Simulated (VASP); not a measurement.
**HoAg: 7 runs along one coordinate**

System: HoAg (Pm-3m, 2 atoms in the cell).
Method: Kohn-Sham DFT of a periodic cell, PBE, VASP PAW PBE potentials, recommended, spin-polarised (VASP 6.6.1).

The 7 runs differ only in the geometry, by an even scaling of the cell at fixed fractional positions. The structure derives from an entry of the Crystallography Open Database.

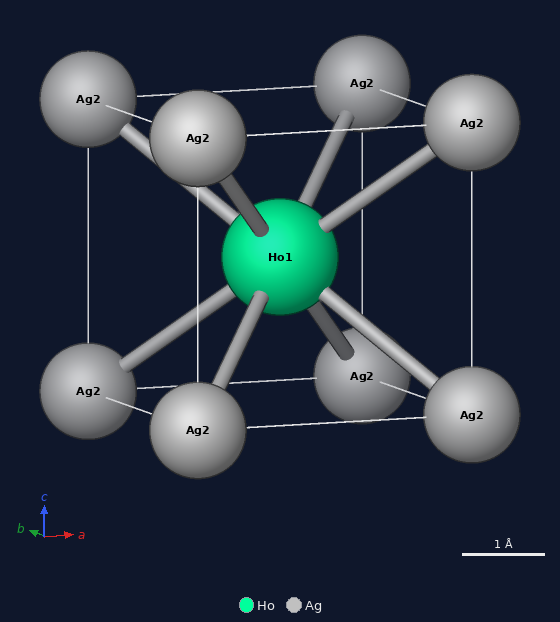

Figure 1. The structure of run 4 (ball-and-stick view of the cell of the calculation, seen slightly off an axis; atoms are numbered from 1 in the order of the input).

## INCAR of run 4
```
ALGO     = Normal         # electronic algorithm
EDIFF    = 1E-7           # SCF threshold, eV
ENCUT    = 520            # plane-wave cutoff, eV
GGA      = PE             # functional
ISIF     = 2              # what is computed and relaxed
ISMEAR   = -1             # smearing method
ISPIN    = 2              # spin polarisation
LASPH    = T              # aspherical terms in the spheres
LCHARG   = F              # write CHGCAR
LMAXMIX  = 6              # l up to which the mixer works
LORBIT   = 11             # projections on sites
LREAL    = F              # projectors in reciprocal space
LWAVE    = F              # write WAVECAR
MAGMOM   = 4 0            # initial moments
NBANDS   = 27             # bands
NELM     = 120            # most SCF steps
PREC     = Accurate       # precision mode
SIGMA    = 0.05           # smearing width, eV
```

## KPOINTS of run 4
```
k-points
0
Gamma
  7 7 7
```

## POSCAR of run 4
```
HoAg
1.0
    3.6000000000      0.0000000000      0.0000000000
    0.0000000000      3.6000000000      0.0000000000
    0.0000000000      0.0000000000      3.6000000000
Ho Ag
1 1
Direct
    0.5000000000      0.5000000000      0.5000000000
    0.0000000000      0.0000000000      0.0000000000
```

Command:
```bash
cat potpaw_PBE.64/Ho/POTCAR potpaw_PBE.64/Ag/POTCAR > POTCAR
mpirun -np 1 vasp_std > vasp.out
```

Run 5 has the same physical settings and fractional positions; its lattice vectors (Å) are:
```
   3.623842    0.000000    0.000000
   0.000000    3.623842    0.000000
   0.000000    0.000000    3.623842
```

## Results, with one run withheld

```tsv
run	volume per atom (Å³)	free energy per atom, from the lowest run given (meV)	pressure (GPa)
1	21.928	74.29	8.68
2	22.395	51.24	6.97
3	22.861	33.02	5.39
4	23.328	19.20	3.98
5	23.795	?	?
6	24.261	3.05	1.48
7	24.728	0.00	0.50
```

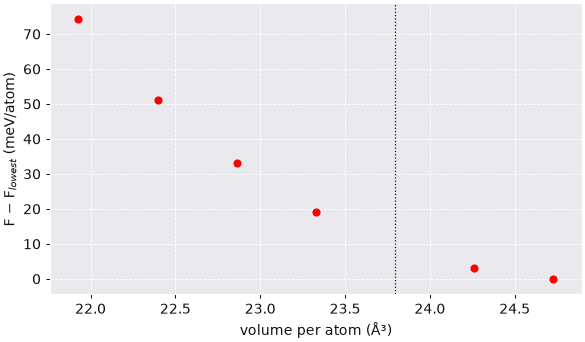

Figure 2. Free energy per atom of the runs given; the dotted line marks run 5.

Fit the runs given and predict run 5.

A cubic polynomial in V^(−2/3) (the Birch–Murnaghan form), fitted to the 6 runs given, misses them by at most 0.02 meV per atom. With x = V^(−2/3) − 0.12288 Å⁻², it reads F = 22.153 + 7742.2 x + 6.6879e+05 x² + 7.2894e+05 x³ (meV per atom). At run 5 it gives 9.32 meV per atom, and the run itself gives 9.35. The slope of the fit gives a pressure −dF/dV of 2.75 GPa there, and the run prints 2.66 GPa. The two needn't agree exactly: the fit is approximate, and the printed stress carries an error of its own. The fit has no minimum inside this range.

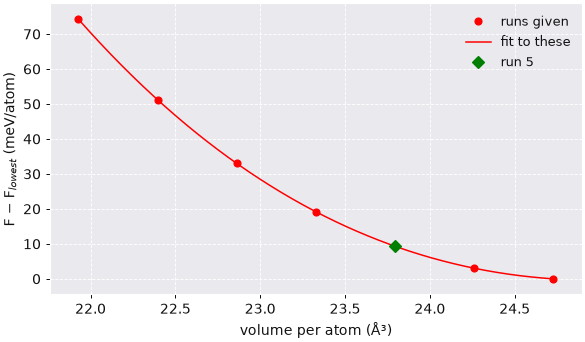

Figure 3. The fit and the withheld run.

## OSZICAR and lines of OUTCAR (run 5)
```
N       E                     dE             d eps       ncg     rms          rms(c)
DAV:   1     0.189052531522E+03    0.18905E+03   -0.12155E+04  3119   0.616E+03
DAV:   2     0.158088943574E+02   -0.17324E+03   -0.15487E+03  2767   0.559E+02
DAV:   3    -0.582319467545E+01   -0.21632E+02   -0.20669E+02  2934   0.115E+02
DAV:   4    -0.925459823262E+01   -0.34314E+01   -0.33636E+01  4259   0.293E+01
DAV:   5    -0.939812964878E+01   -0.14353E+00   -0.14246E+00  3576   0.827E+00    0.304E+01
DAV:   6    -0.935001420767E+01    0.48115E-01   -0.34521E+00  3215   0.300E+01    0.195E+01
DAV:   7    -0.116571789175E+02   -0.23072E+01   -0.85535E+00  2833   0.543E+01    0.300E+01
DAV:   8    -0.982756586774E+01    0.18296E+01   -0.48937E+00  2537   0.130E+02    0.134E+01
DAV:   9    -0.988614480013E+01   -0.58579E-01   -0.44642E-01  3816   0.141E+01    0.540E+00
DAV:  10    -0.997564481499E+01   -0.89500E-01   -0.19166E-01  3624   0.937E+00    0.567E+00
DAV:  11    -0.993528722585E+01    0.40358E-01   -0.12636E-01  2882   0.758E+00    0.237E+00
DAV:  12    -0.994759154378E+01   -0.12304E-01   -0.45647E-03  3704   0.129E+00    0.136E+00
DAV:  13    -0.994816415566E+01   -0.57261E-03   -0.10455E-02  2944   0.158E+00    0.121E+00
DAV:  14    -0.994996056019E+01   -0.17964E-02   -0.35418E-03  3392   0.109E+00    0.289E-01
DAV:  15    -0.995004601772E+01   -0.85458E-04   -0.13435E-04  4136   0.168E-01    0.152E-01
DAV:  16    -0.995006498994E+01   -0.18972E-04   -0.23524E-05  3930   0.662E-02    0.108E-01
DAV:  17    -0.995005865741E+01    0.63325E-05   -0.30324E-05  3010   0.116E-01    0.474E-02
DAV:  18    -0.995006178153E+01   -0.31241E-05   -0.26265E-06  3808   0.370E-02    0.320E-02
DAV:  19    -0.995006066516E+01    0.11164E-05   -0.37854E-06  2962   0.449E-02    0.905E-03
DAV:  20    -0.995006104683E+01   -0.38167E-06   -0.19054E-07  2224   0.585E-03    0.851E-03
DAV:  21    -0.995006112125E+01   -0.74413E-07   -0.16439E-07  1656   0.102E-02
   1 F= -.99500611E+01 E0= -.99190091E+01  d E =-.621040E-01  mag=     3.4192
[... from OUTCAR:]
  free energy    TOTEN  =        -9.95006112 eV
  energy without entropy =       -9.88795712  energy(sigma->0) =       -9.91900912
 E-fermi :   4.9661     XC(G=0): -10.9356     alpha+bet :-10.7596
  free  energy   TOTEN  =        -9.9500611212 eV
  energy  without entropy=       -9.8879571171  energy(sigma->0) =       -9.91900912
```

Wall-clock times with 2 atoms in the input: PBE equation of state (6 runs), 89 s to 1.9 min each; PBE single point, 1.9 min. They ran on one MPI rank of AMD EPYC 7R13 (Zen 3). This isn't a like-for-like benchmark. The hosts were shared, so the times are rough.
